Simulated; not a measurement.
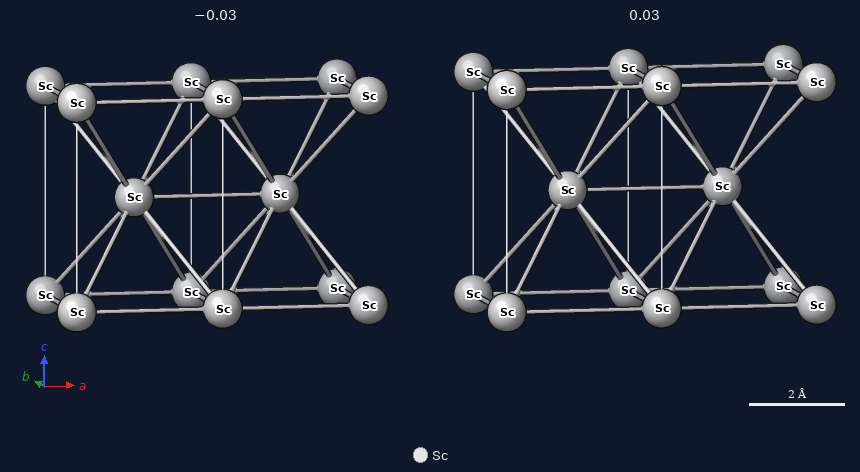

Solid Sc (set up in I4/mmm), under equal strain along all axes (cell held, atoms fixed by symmetry), with energies (extrapolated to zero smearing) counted from the relaxed crystal, which is the row at zero; the cubic crystal is set up in a tetragonal cell with a = a(cubic)/√2 and c = a(cubic). The picture shows the first and the last member. A ball-and-stick model of the cell of the calculation, repeated 2 × 1 × 1 with one cell outlined, seen slightly off an axis.

Computed with an electronic-structure code: DFT PBE, scalar-relativistic, plane waves, PAW. (plane-wave cutoff 420 eV; k-point mesh 14 × 14 × 10; occupations gaussian; smearing width 0.1 eV; no spin polarisation)

```tsv
strain	energy (meV/atom)	a (Å)	c (Å)
−0.03	33.38	3.170	4.479
−0.02	14.35	3.202	4.525
−0.01	3.39	3.235	4.571
0.0	0.00	3.268	4.617
0.01	?	?	?
0.02	14.07	3.333	4.709
0.03	30.63	3.366	4.756
```

Q: One row is withheld. What does the calculation give there?

A: A parabola through three neighbouring rows (0.0, 0.02, 0.03) gives, with Lagrange weights, (0.3333)(0.00) + (1.0000)(14.07) + (−0.3333)(30.63) = 3.86 meV/atom. The calculation gives 3.71 meV/atom (a = 3.300 Å, c = 4.663 Å). The estimate is 0.15 meV/atom too high. From the first member to the last: Sc–Sc 3.170 → 3.366 Å.

The whole series:

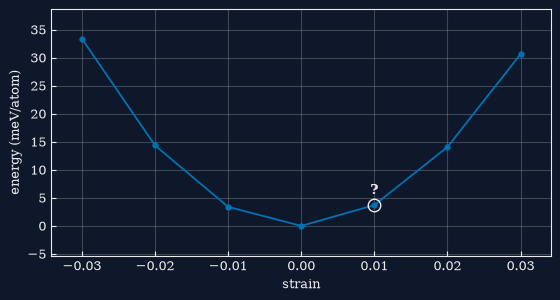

Time and hardware: 7 of the runs behind this (PBE single point; inputs of 2 atoms) needed 5.5 to 17 s of wall time each (median 13 s), on one thread (processor not recorded). Launch command of the longest: `dft run input.yaml --threads 1 --pin off --max-ram 1331MiB --backend cpu --events-out ev --progress --plain --runs-dir out`. The program was a development build.
